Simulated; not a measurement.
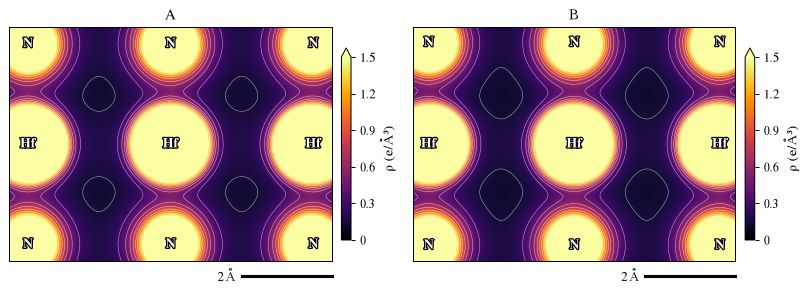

HfN. The valence electron density of two cells that differ in size and shape, on the (101̄) plane of each (indices in the axes of the calculation cell), at one length scale and on one colour scale: B has 11.9 Å³ an atom and A 11.3.

Method: DFT, PBE, PAW with the program's default frozen-core files, scalar-relativistic.

Question: What does the compression do to the bonding and the properties?

Answer: From the larger cell to the smaller, Hf–Hf goes from 3.24 to 3.18 Å, and the density at its midpoint from 0.17 to 0.19 e/Å³; Hf–N goes from 2.26 to 2.24 Å; the pressure goes from −2.0 to 11 GPa.

Run times: of two timed runs behind this, the shorter needed 3 s of wall time and the longer 3.1 s, on one thread of Intel Xeon 6975P-C (Granite Rapids). Shared hosts; development build.
